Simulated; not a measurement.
## Field-gradient calculation of AlH$_{3}$

AlH$_{3}$ (Cmcm, 24 atoms in the cell), computed with DFT, PBE, plane waves, PAW, no spin polarisation.

The structure derives from a Materials Project entry. Some settings of this run were made unusual or wrong on purpose.

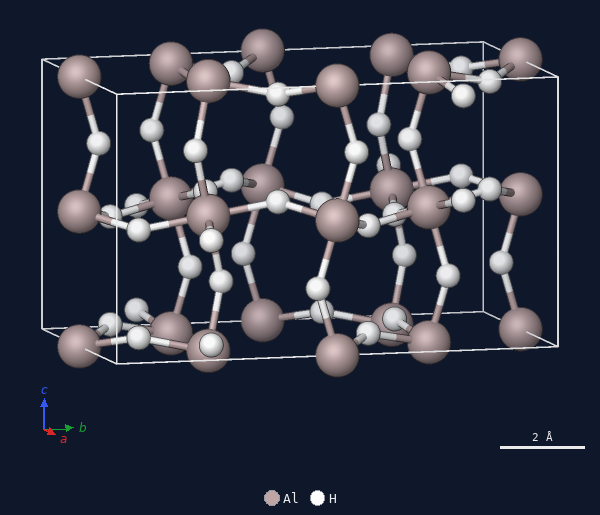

**Figure 1.** The structure (ball-and-stick view of the cell 2 times as large as that of the calculation, set on its symmetry axes, seen slightly off an axis). Near neighbours in the crystal (not all of them lie inside the picture): Al has 6 H at 1.70 to 1.71 Å; H has 2 Al at 1.70 to 1.71 Å.

Input file:
```yaml
crystal:
  lattice:
    - [3.23395724, -5.51647466, 0.0]
    - [3.23395724, 5.51647466, 0.0]
    - [0.0, 0.0, 6.53961209]
  atoms:
    - { symbol: Al, position: [0.5, 0.0, 0.0] }
    - { symbol: Al, position: [0.0, 0.5, 0.0] }
    - { symbol: Al, position: [0.5, 0.5, 0.0] }
    - { symbol: Al, position: [0.5, 0.0, 0.5] }
    - { symbol: Al, position: [0.0, 0.5, 0.5] }
    - { symbol: Al, position: [0.5, 0.5, 0.5] }
    - { symbol: H, position: [0.20688587, 0.41158067, 0.05035522] }
    - { symbol: H, position: [0.58841933, 0.79311413, 0.05035522] }
    - { symbol: H, position: [0.7856268, 0.2143732, 0.05626186] }
    - { symbol: H, position: [0.54386327, 0.45613673, 0.25] }
    - { symbol: H, position: [0.00665771, 0.5791767, 0.25] }
    - { symbol: H, position: [0.4208233, 0.99334229, 0.25] }
    - { symbol: H, position: [0.7856268, 0.2143732, 0.44373814] }
    - { symbol: H, position: [0.20688587, 0.41158067, 0.44964478] }
    - { symbol: H, position: [0.58841933, 0.79311413, 0.44964478] }
    - { symbol: H, position: [0.41158067, 0.20688587, 0.55035522] }
    - { symbol: H, position: [0.79311413, 0.58841933, 0.55035522] }
    - { symbol: H, position: [0.2143732, 0.7856268, 0.55626186] }
    - { symbol: H, position: [0.5791767, 0.00665771, 0.75] }
    - { symbol: H, position: [0.99334229, 0.4208233, 0.75] }
    - { symbol: H, position: [0.45613673, 0.54386327, 0.75] }
    - { symbol: H, position: [0.2143732, 0.7856268, 0.94373814] }
    - { symbol: H, position: [0.41158067, 0.20688587, 0.94964478] }
    - { symbol: H, position: [0.79311413, 0.58841933, 0.94964478] }
kpoints:
  mp_grid: { grid: [5, 4, 6] }
scf:
  occupations: { method: fermi_dirac, width: 0.02 }
  max_iter: 80
hamiltonian:
  xc: pbe
  pseudopotentials: { kind: paw }
output:
  forces: true
  stress: true
  populations: true
  efg:
    quadrupole_moments_barn: { Al: 0.1466, H: 0.00285783 }
    contact_densities: true
```

Machine: 1 thread of Arm Neoverse V1, 24 GiB of memory available, shared host.

Launched with:
```bash
dft run input.yaml --threads 1 --pin off --max-ram 2560MiB --backend cpu --events-out ev --progress --plain --runs-dir out
```

The program's output:
```
Warning: crystal.symmetry: narrowed to the stabiliser of the k-point mesh — unitary ops 8 → 4; excluded 4 operations that carry a point of the 5×4×6 mesh (shift [0, 0, 0]) off the mesh (the run samples exactly the mesh kpoints.mp_grid names, as under crystal.symmetry.detect: false, and its converged state has the mesh's symmetry, not the crystal's; ε∞, the Born charges and the force constants of a linear response (`dielectric:` by the response, `phonons.method: dfpt`) are averaged over those of the crystal's operations that the state keeps within a tolerance, where `mesh_tensors`, `unaveraged_element` or `gamma_mean_max_change_ev_ang2` stands beside them; a row that `dielectric.field_direction` solves alone is averaged likewise, with nothing beside; a Γ-centred mesh of equal divisions is mapped onto itself by every operation and keeps the whole group, as does a half-shifted one under kpoints.further_shifts: images)
Engine: dft, aarch64-unknown-linux-gnu
Pseudopotentials: kind: paw
Pseudopotential: Al, paw, valence charge 3, recommended cutoff 420 eV (normal), Al.paw
Pseudopotential: H, paw, valence charge 1, recommended cutoff 420 eV (normal), H.paw
Functional definition: PBE
  parameter kappa = 0.804
  parameter beta = 0.06672455060314922
  exchange = pbe_x(kappa = kappa, mu = beta*pi^2/3)
  correlation = pbe_c(beta = beta)
Crystal: 24 atoms, lattice volume = 233.334 Å³
Basis set: ecut = 420 eV, 4589 PW (Γ), exchange–correlation on 90×90×90 points (8 copies of the dense FFT grid, shifted against one another)
Bands: 42, of which v1, the nominal top of the filled ones, is band 18 counted from 1 (17 counted from 0)
Symmetry: 4 space group operations
k-points: 44 of 120
Non-local potential: Al, projectors of the file, l = 0: 2, l = 1: 2, l = 2: 1
Non-local potential: H, projectors of the file, l = 0: 2, l = 1: 1
PAW form: soft (Blöchl's): semilocal exchange-correlation on the pseudo side does not see the compensation charge
PAW one-centre angular grid: Al, 110 points (default); XC on 64 Gauss nodes
PAW one-centre angular grid: H, 110 points (default); XC on 64 Gauss nodes
Initial density: superposition of atomic densities (neutral atoms: chi_scale 0, normalization atom), corrected by the library's trained network
Initial wavefunctions: pseudopotential atomic-orbital guess
Functional: x = pbe(κ = 0.804, μ = 0.2195149727645171), c = pbe(β = 0.06672455060314922)
SCF iter   1: F=—  HF=-3510.857443 eV  |F-HF|=—  |Δ(HF+E_count)|=         —  Δρ=2.29e-3  dr2=1.46e-2  ethr=1.77e-3  ⟨swp⟩=6.2  Hψ=9775  notcnv=0  defer=393
preconditioner: auto → Resta (q_TF=auto, 1.998 Å⁻¹)  ε∞=2.7  [insulator: Δε(μ)=3.059 eV  Ē_g=11.191 eV  σ=0.020 eV  W_gap=1.00  n_scr=28 (ndim 8)  ℏωp=14.6 eV  f_vac=0.082  D(μ)=0.00/eV (n_scr^D=0)  ε∞_Penn≈2.7  vacuum switching on, ρ_ref=9.1e-3 e/Å³]
SCF iter   2: F=—  HF=-3510.860478 eV  |F-HF|=—  |Δ(HF+E_count)|=   3.04e-3  Δρ=1.01e-3  dr2=2.83e-3  ethr=4.05e-5  ⟨swp⟩=3.0  Hψ=3378  notcnv=0  defer=762
SCF iter   3: F=—  HF=-3510.861138 eV  |F-HF|=—  |Δ(HF+E_count)|=   6.59e-4  Δρ=1.83e-4  dr2=5.12e-5  ethr=7.85e-6  ⟨swp⟩=2.0  Hψ=2094  notcnv=0  defer=762
SCF iter   4: F=—  HF=-3510.861386 eV  |F-HF|=—  |Δ(HF+E_count)|=   2.48e-4  Δρ=3.00e-5  dr2=1.83e-6  ethr=1.42e-7  ⟨swp⟩=2.2  Hψ=1778  notcnv=0  defer=762
iter 5 did not close the SCF: its close was put off for the readings that it lacked (scf_convergence_deferred on its scf_iter line)
SCF iter   5: F=-3510.861388 eV  HF=-3510.861388 eV  |F-HF|=5.87e-8  |Δ(HF+E_count)|=   1.72e-6  Δρ=4.69e-6  dr2=4.42e-8  ethr=5.09e-9  ⟨swp⟩=2.2  Hψ=1872  notcnv=0  defer=762
SCF iter   6: F=-3510.861388 eV  HF=-3510.861388 eV  |F-HF|=3.03e-9  |Δ(HF+E_count)|=   6.59e-8  Δρ=1.00e-6  dr2=2.60e-9  ethr=1.23e-10  ⟨swp⟩=12.5  Hψ=12210  notcnv=0
SCF 1 converged in 6 iterations: F = -3510.861388 eV  dr2 = 2.60e-9
  greatest PAW one-centre occupation: 0.391 electrons in one spin orbital (limit 2), on the Al atom at site 4 (counted from 0), in its partial waves of l = 0
SCF converged after 6 iterations
Free energy (F): -3510.861388 eV
Harris-Foulkes:  -3510.861388 eV  (|F-HF|=3.03e-9)
Internal energy: -3510.861388 eV  (E = F + TS)
E sigma→0 (E₀):  -3510.861388 eV
Fermi energy:    1.980524 eV
--- Per-component energies (eV) ---
  E_band       = -110.871580
  E_kinetic    = 401.970647
  E_local      = -470.728407  (includes V_loc(G=0)·N_el)
  E_nonlocal   = 85.975807
  E_hartree    = 147.711241
  E_xc         = -405.324465
  E_vxc        = -389.247487  (∫ρ·V_xc dr)
  E_paw        = -2813.986849  (= ΣΔE_a)
  E_vpaw       = -34.240088  (= ΣTr[D̂ρ^β])
  E_aug_tail   = -0.024313  (compensation charges beyond the density's cutoff)
  E_ewald      = -456.455049
  E_smearing   = -0.000000  (= −TS)
  E_closure    = 0.000000  (closes the sum)
  Σ components = -3510.861388   (vs F -3510.861388, Δ=0.00e0)
--- Forces (eV/Å), atoms counted from 1 ---
  atom   1  Al     0.00000000    -0.00000000    -0.00000000
  atom   2  Al     0.00000000     0.00000000     0.00000000
  atom   3  Al     0.00000000    -0.00000000     0.00000000
  atom   4  Al     0.00000000     0.00000000     0.00000000
  atom   5  Al     0.00000000     0.00000000     0.00000000
  atom   6  Al     0.00000000     0.00000000     0.00000000
  atom   7  H     -0.06006215    -0.04181853     0.04660971
  atom   8  H      0.06003154    -0.04180660     0.04659862
  atom   9  H     -0.00000553    -0.06623996     0.03686712
  atom  10  H     -0.00000578    -0.06524836     0.00000000
  atom  11  H      0.05093910     0.05134469     0.00000000
  atom  12  H     -0.05094282     0.05129099     0.00000000
  atom  13  H     -0.00000553    -0.06623996    -0.03686712
  atom  14  H     -0.06006215    -0.04181853    -0.04660971
  atom  15  H      0.06003154    -0.04180660    -0.04659862
  atom  16  H     -0.06003154     0.04180660     0.04659862
  atom  17  H      0.06006215     0.04181853     0.04660971
  atom  18  H      0.00000553     0.06623996     0.03686712
  atom  19  H      0.05094282    -0.05129099     0.00000000
  atom  20  H     -0.05093910    -0.05134469     0.00000000
  atom  21  H      0.00000578     0.06524836     0.00000000
  atom  22  H      0.00000553     0.06623996    -0.03686712
  atom  23  H     -0.06003154     0.04180660    -0.04659862
  atom  24  H      0.06006215     0.04181853    -0.04660971
  max |Σ_I F_I| component: 2.78e-17 eV/Å
--- Stress (GPa, compression-positive) ---
        1.985251      -0.000210       0.000000
       -0.000210       2.014205       0.000000
        0.000000       0.000000       2.057829
  P = ⅓ Tr σ = 2.0191 GPa (20.191 kbar)
--- PAW observables at the nuclei: V_zz in 10²¹ V/m², potentials from the cell's mean, atoms counted from 1 ---
  atom   1  Al V_zz =    -0.035583   η = 0.8951   by run symmetry: allowed   C_q = -0.1261 MHz
            electrostatic potential = -1222.498978 V   contact ρ = 10081.429241 e/Å³
  atom   2  Al V_zz =    -0.035400   η = 0.8992   by run symmetry: allowed   C_q = -0.1255 MHz
            electrostatic potential = -1222.498979 V   contact ρ = 10081.429323 e/Å³
  atom   3  Al V_zz =    +0.133074   η = 0.1392   by run symmetry: allowed   C_q = +0.4717 MHz
            electrostatic potential = -1222.489658 V   contact ρ = 10081.404331 e/Å³
  atom   4  Al V_zz =    -0.035583   η = 0.8951   by run symmetry: allowed   C_q = -0.1261 MHz
            electrostatic potential = -1222.498978 V   contact ρ = 10081.429241 e/Å³
  atom   5  Al V_zz =    -0.035400   η = 0.8992   by run symmetry: allowed   C_q = -0.1255 MHz
            electrostatic potential = -1222.498979 V   contact ρ = 10081.429323 e/Å³
  atom   6  Al V_zz =    +0.133074   η = 0.1392   by run symmetry: allowed   C_q = +0.4717 MHz
            electrostatic potential = -1222.489658 V   contact ρ = 10081.404331 e/Å³
  atom   7  H  V_zz =    +1.303581   η = 0.1705   by run symmetry: allowed   C_q = +0.0901 MHz
            electrostatic potential = -37.923678 V   contact ρ = 3.141435 e/Å³
  atom   8  H  V_zz =    +1.303601   η = 0.1705   by run symmetry: allowed   C_q = +0.0901 MHz
            electrostatic potential = -37.923699 V   contact ρ = 3.141437 e/Å³
  atom   9  H  V_zz =    +1.353442   η = 0.1381   by run symmetry: allowed   C_q = +0.0935 MHz
            electrostatic potential = -37.929822 V   contact ρ = 3.145431 e/Å³
  atom  10  H  V_zz =    +1.392689   η = 0.1153   by run symmetry: allowed   C_q = +0.0962 MHz
            electrostatic potential = -37.967919 V   contact ρ = 3.157872 e/Å³
  atom  11  H  V_zz =    +1.386512   η = 0.1057   by run symmetry: allowed   C_q = +0.0958 MHz
            electrostatic potential = -38.049301 V   contact ρ = 3.155962 e/Å³
  atom  12  H  V_zz =    +1.386492   η = 0.1058   by run symmetry: allowed   C_q = +0.0958 MHz
            electrostatic potential = -38.049326 V   contact ρ = 3.155961 e/Å³
  atom  13  H  V_zz =    +1.353442   η = 0.1381   by run symmetry: allowed   C_q = +0.0935 MHz
            electrostatic potential = -37.929822 V   contact ρ = 3.145431 e/Å³
  atom  14  H  V_zz =    +1.303581   η = 0.1705   by run symmetry: allowed   C_q = +0.0901 MHz
            electrostatic potential = -37.923678 V   contact ρ = 3.141435 e/Å³
  atom  15  H  V_zz =    +1.303601   η = 0.1705   by run symmetry: allowed   C_q = +0.0901 MHz
            electrostatic potential = -37.923699 V   contact ρ = 3.141437 e/Å³
  atom  16  H  V_zz =    +1.303601   η = 0.1705   by run symmetry: allowed   C_q = +0.0901 MHz
            electrostatic potential = -37.923699 V   contact ρ = 3.141437 e/Å³
  atom  17  H  V_zz =    +1.303581   η = 0.1705   by run symmetry: allowed   C_q = +0.0901 MHz
            electrostatic potential = -37.923678 V   contact ρ = 3.141435 e/Å³
  atom  18  H  V_zz =    +1.353442   η = 0.1381   by run symmetry: allowed   C_q = +0.0935 MHz
            electrostatic potential = -37.929822 V   contact ρ = 3.145431 e/Å³
  atom  19  H  V_zz =    +1.386492   η = 0.1058   by run symmetry: allowed   C_q = +0.0958 MHz
            electrostatic potential = -38.049326 V   contact ρ = 3.155961 e/Å³
  atom  20  H  V_zz =    +1.386512   η = 0.1057   by run symmetry: allowed   C_q = +0.0958 MHz
            electrostatic potential = -38.049301 V   contact ρ = 3.155962 e/Å³
  atom  21  H  V_zz =    +1.392689   η = 0.1153   by run symmetry: allowed   C_q = +0.0962 MHz
            electrostatic potential = -37.967919 V   contact ρ = 3.157872 e/Å³
  atom  22  H  V_zz =    +1.353442   η = 0.1381   by run symmetry: allowed   C_q = +0.0935 MHz
            electrostatic potential = -37.929822 V   contact ρ = 3.145431 e/Å³
  atom  23  H  V_zz =    +1.303601   η = 0.1705   by run symmetry: allowed   C_q = +0.0901 MHz
            electrostatic potential = -37.923699 V   contact ρ = 3.141437 e/Å³
  atom  24  H  V_zz =    +1.303581   η = 0.1705   by run symmetry: allowed   C_q = +0.0901 MHz
            electrostatic potential = -37.923678 V   contact ρ = 3.141435 e/Å³
--- Band table (eV; the first three rows and the last of 44) ---
  k-point 0: bands = ["-8.3782", "-6.1722", "-5.1661", "-5.1117", "-4.2390", "-4.0925", "-3.4470", "-3.4226", "-2.9500", "-2.4919", "-2.4636", "-2.4030", "-2.2681", "-2.2546", "-2.1877", "-0.0376", "0.1853", "0.4591", "4.5931", "5.4410", "5.8201", "5.9724", "6.3770", "6.3926", "6.4711", "6.5713", "6.6924", "7.4265", "7.8048", "8.5085", "8.8568", "8.9841", "9.0180", "9.0640", "9.2873", "9.6060", "9.6506", "10.0156", "10.8526", "11.1239", "11.5436", "12.1481"]
  k-point 1: bands = ["-8.2939", "-6.5084", "-5.0819", "-5.0275", "-4.0857", "-3.7381", "-3.3970", "-3.3577", "-3.1670", "-3.1202", "-3.0614", "-2.4961", "-2.3767", "-1.5279", "-1.4890", "-0.2180", "0.1931", "0.4365", "4.6529", "5.4625", "5.7635", "5.9678", "6.0390", "6.4097", "6.5338", "6.5544", "7.4624", "7.5040", "7.8251", "7.8710", "7.8966", "8.3753", "9.2109", "9.3860", "9.4041", "9.4268", "9.9432", "10.1925", "10.3477", "11.1132", "11.3000", "11.5307"]
  k-point 2: bands = ["-8.0441", "-7.1001", "-4.8313", "-4.7771", "-3.9102", "-3.8626", "-3.8025", "-3.3300", "-3.2314", "-3.2137", "-2.7812", "-2.7257", "-2.6401", "-0.8222", "-0.7329", "-0.7242", "0.1446", "0.2938", "4.7966", "5.5294", "5.7541", "6.0119", "6.0652", "6.3083", "6.6577", "6.8014", "7.0477", "7.3454", "7.6751", "7.8320", "7.8729", "8.0482", "8.3260", "8.6061", "8.9905", "9.1917", "9.6589", "10.1390", "11.3378", "11.4681", "11.5360", "11.7588"]
  k-point 43: bands = ["-7.2046", "-7.2046", "-5.8892", "-5.8892", "-4.8671", "-4.8671", "-2.9418", "-2.9418", "-2.3397", "-2.3397", "-1.6959", "-1.6959", "-1.5627", "-1.5627", "-0.7134", "-0.7134", "-0.3412", "-0.3412", "4.4521", "4.4521", "5.0275", "5.0275", "5.9581", "5.9581", "6.3150", "6.3150", "7.4580", "7.4580", "7.7628", "7.7628", "8.8208", "8.8208", "9.1896", "9.1896", "9.4565", "9.4565", "10.5201", "10.5201", "10.8955", "10.8955", "11.2000", "11.2000"]
--- Löwdin populations: 24 sites ---
  site symbol       q [e]
     0     Al      2.2365
     1     Al      2.2365
     2     Al      2.2344
     3     Al      2.2365
     4     Al      2.2365
     5     Al      2.2344
     6      H      1.2285
     7      H      1.2285
     8      H      1.2318
     9      H      1.2437
    10      H      1.2394
    11      H      1.2394
    12      H      1.2318
    13      H      1.2285
    14      H      1.2285
    15      H      1.2285
    16      H      1.2285
    17      H      1.2318
    18      H      1.2394
    19      H      1.2394
    20      H      1.2437
    21      H      1.2318
    22      H      1.2285
    23      H      1.2285
  spilling = 0.010690 (of n_electrons = 36.000000)
```

What the run reported:

```tsv
quantity	value
outcome	converged
space group (tolerance 0.01 Å)	Cmcm (63)
electrons treated	36
free energy	−3510.8614 eV
Fermi energy	1.981 eV
gap on the k-point mesh	3.06 eV
pressure	2.02 GPa
field gradient V_zz (10²¹ V/m²)	Al −0.0356, Al −0.0354, Al 0.13, Al −0.0356, Al −0.0354, Al 0.13, H 1.30, H 1.30 (the first 8 of 24 sites)
largest force (length of the vector)	0.087 eV/Å
wall time	31 s
peak memory	0.62 GiB
```

A setting was made wrong on purpose: a mesh that breaks the symmetry (`kpoints.mp_grid.grid`). It hardly changed the energy here: the run converged to that of the sound run within 1 meV per atom. Warnings of the run: the k-point mesh lowers the symmetry that the run can use.
